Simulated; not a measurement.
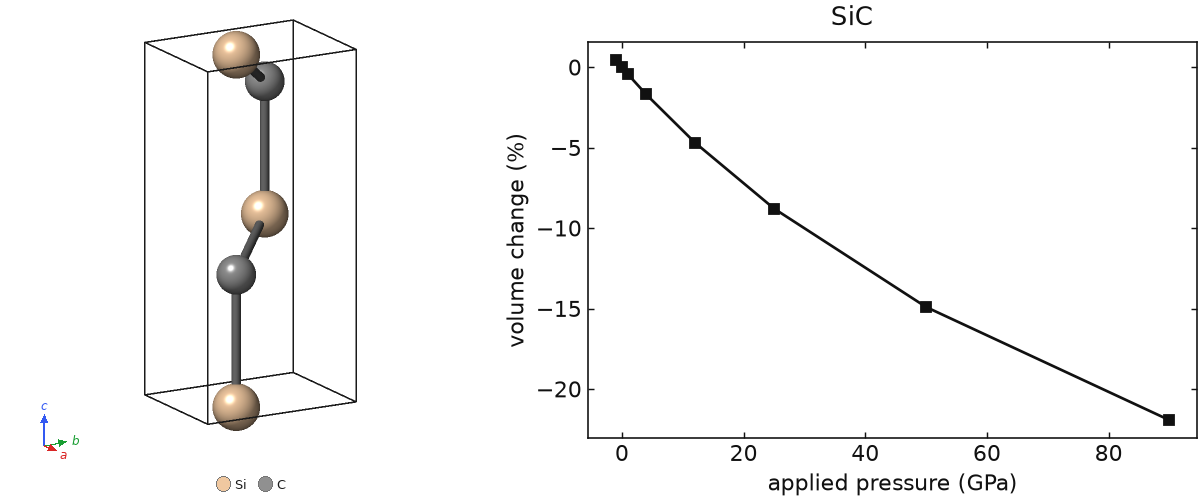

Calculation: volume, enthalpy and cell of a crystal along a series of hydrostatic pressures at zero temperature, keeping its symmetry; changes are against the given cell; the k mesh follows the cell and the gap; plane waves with PAW datasets, Γ-centred k mesh. Level: r2SCAN, no spin polarisation.

| setting | value |
| --- | --- |
| wave cutoff | 500 eV |
| occupations | Gaussian |
| k mesh at zero pressure | 12×12×6 |
| smearing width at zero pressure | 0.02 eV |

Cell as given: a = 3.075 Å, b = 3.075 Å, c = 5.048 Å, α = 90.00°, β = 90.00°, γ = 120.00°; 4 atoms.

Figure. Volume change against applied pressure for SiC, space group P6_3mc (No. 186). The conventional cell is drawn beside the plot.

The volume change falls from 0.44 % at applied pressure −1 GPa to −21.93 % at 90 GPa.

Note: far from the equilibrium volume.

One of the inputs:
```
crystal:
  lattice:
    - [3.0261982323, 0.0, 0.0]
    - [-1.5130991162, 2.6207645461, 0.0]
    - [0.0, 0.0, 4.9663865829]
  atoms:
    - { symbol: Si, position: [0.3333333333, 0.6666666667, 0.4995816013] }
    - { symbol: Si, position: [0.6666666667, 0.3333333333, 0.9995816013] }
    - { symbol: C, position: [0.3333333333, 0.6666666667, 0.8754183987] }
    - { symbol: C, position: [0.6666666667, 0.3333333333, 0.3754183987] }
basis:
  ecutwfc: 500
kpoints:
  mp_grid: { grid: [12, 12, 6] }
hamiltonian:
  xc: r2scan
scf:
  occupations: { method: gaussian, width: 0.02 }
output:
  forces: true
  stress: true
  eigenvalues: true
relax:
  adjacent_minimum: "off"
  f_tol: 0.008
  max_steps: 50
  cell: { stress_tol: 0.08, p_target: 12.0 }
```

Command:
```bash
dft run input.yaml --threads 1 --pin off --max-ram 2560MiB --backend cpu --events-out ev --progress --plain --runs-dir out
```

Timing: 8 timed runs behind this (inputs of 4 atoms) needed 22 to 37 s of wall time each (median 28 s), on one thread of Arm Neoverse V2 or Intel Xeon Platinum 8375C (Ice Lake). For example: r2SCAN cell relaxation, 29 s. The hosts were shared, so the times are rough. The program was a development build.
